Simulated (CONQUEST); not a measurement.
**Energy of P along an even scaling of the cell**

System: P (Cmce, 8 atoms in the cell).
Method: Kohn-Sham DFT of a periodic cell, PBEsol, PseudoDojo NC PBEsol, no spin polarisation (CONQUEST 1.3).

The 7 runs differ only in the geometry, by an even scaling of the cell at fixed fractional positions. The structure derives from a Materials Project entry.

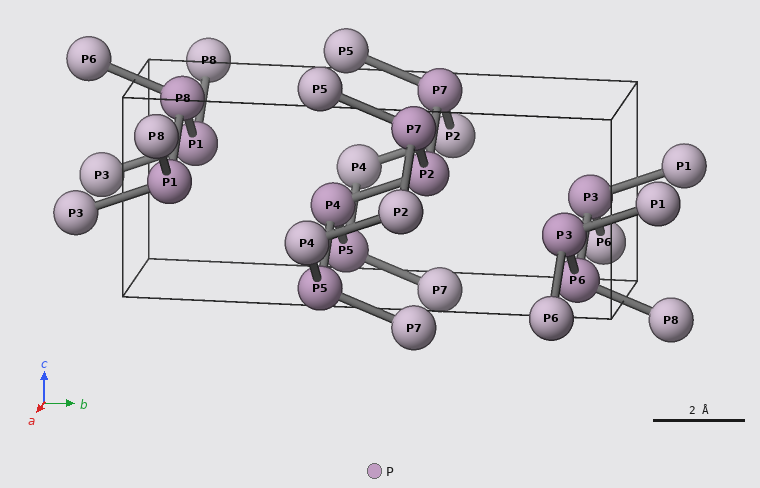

Figure 1. The structure of run 4 (ball-and-stick view of the cell of the calculation, set on other vectors, seen slightly off an axis; neighbours outside the cell are drawn fainter; atoms are numbered from 1 in the order of the input). An atom can appear more than once, as a periodic image.

## Input of run 4
```
IO.Title P
IO.Coordinates coords.dat
IO.FractionalAtomicCoords T
IO.Iprint 2
IO.Iprint_init 1
General.NumberOfSpecies 1
General.PseudopotentialType hamann
AtomMove.TypeOfRun static
AtomMove.FullStress T
Grid.PointsAlongX 32
Grid.PointsAlongY 48
Grid.PointsAlongZ 108
DM.SolutionMethod diagon
Diag.MPMesh T
Diag.GammaCentred T
Diag.MPMeshX 8
Diag.MPMeshY 6
Diag.MPMeshZ 3
Diag.kT 0.00183747
minE.SCTolerance 1e-6
SC.MaxIters 100
IO.AtomChargeOutput T
%block ChemicalSpeciesLabel
1 30.970 P
%endblock
```

Command:
```bash
OMP_NUM_THREADS=1 Conquest
```

Lattice vectors (Å) and fractional positions of run 4:
```
   3.295486    0.000000    0.000000
   0.000000    4.543636    0.000000
   0.000000    0.000000   10.930075
P   0.000000  0.588815  0.904143
P   0.500000  0.588815  0.404143
P   0.000000  0.411185  0.095857
P   0.500000  0.411185  0.595857
P   0.000000  0.088815  0.595857
P   0.500000  0.088815  0.095857
P   0.000000  0.911185  0.404143
P   0.500000  0.911185  0.904143
```

Run 2 has the same physical settings and fractional positions; its lattice vectors (Å) are:
```
   3.250947    0.000000    0.000000
   0.000000    4.482228    0.000000
   0.000000    0.000000   10.782354
```

## Results, with one run withheld

```csv
run,volume per atom (Å³),"free energy per atom, from the lowest run given (meV)",pressure (GPa),gap on the mesh (eV)
1,19.230,26.79,6.35,0.00
2,19.639,?,?,?
3,20.049,4.62,2.52,0.01
4,20.458,0.32,0.87,0.04
5,20.867,0.00,−0.62,0.07
6,21.276,3.36,−2.00,0.10
7,21.685,10.01,−3.15,0.14
```

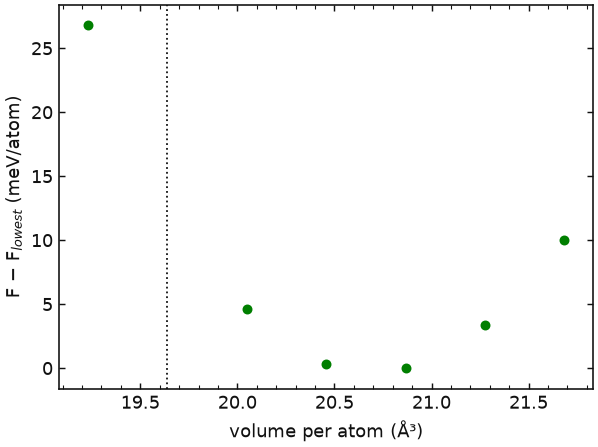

Figure 2. Free energy per atom of the runs given; the dotted line marks run 2.

What should run 2 give?

A cubic polynomial in V^(−2/3) (the Birch–Murnaghan form), fitted to the 6 runs given, misses them by at most 0.01 meV per atom. With x = V^(−2/3) − 0.13321 Å⁻², it reads F = −0.14154 + 669.18 x + 6.1766e+05 x² − 9.4716e+05 x³ (meV per atom). At run 2 it gives 13.32 meV per atom, and the run itself gives 13.26. The slope of the fit gives a pressure −dF/dV of 4.31 GPa there, and the run prints 4.29 GPa. The fit has its minimum at 20.694 Å³ per atom, where V d²F/dV² gives 75 GPa. Cell shape and fractional positions are held, so this is the stiffness under even scaling; the relaxed bulk modulus wasn't computed. The gap on the mesh goes, without turning, from 0.00 eV in run 1 to 0.14 eV in run 7; run 2 has 0.00 eV. These are gaps of this functional on this mesh, which can miss the band edges; they aren't the measured gap.

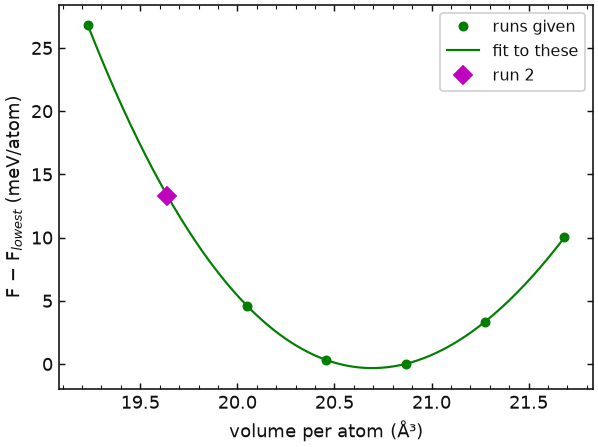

Figure 3. The fit and the withheld run.

## Some lines of the output (run 2)
```
[...]
          DFT Total Energy                 :       -55.309772761682389 Ha
          Free Energy (E-TS)               :       -55.311174158087539 Ha
          DFT Total Energy                 :       -55.309373785922318 Ha
          Free Energy (E-TS)               :       -55.310584987869653 Ha
          DFT Total Energy                 :       -55.310492215986358 Ha
          Free Energy (E-TS)               :       -55.310577673327124 Ha
          DFT Total Energy                 :       -55.310497279236358 Ha
          Free Energy (E-TS)               :       -55.310577324856411 Ha
          DFT Total Energy                 :       -55.310497079016741 Ha
          Free Energy (E-TS)               :       -55.310577466871635 Ha
          DFT Total Energy                 :       -55.310497201279638 Ha
      | Free Energy as E-TS      =       -55.310577466871635 Ha
      |* DFT total energy        =       -55.310497201279638 Ha
    force: Average pressure:      4.29044280 GPa
```

Notes: With a small basis of atomic orbitals these values can differ much from converged plane-wave results.

Run times: 7 timed runs behind this (PBEsol equation of state) took 91 s to 1.9 min of wall time each (median 1.7 min), on one thread of AMD EPYC 7R43 (Zen 3). The hosts were shared with other jobs.
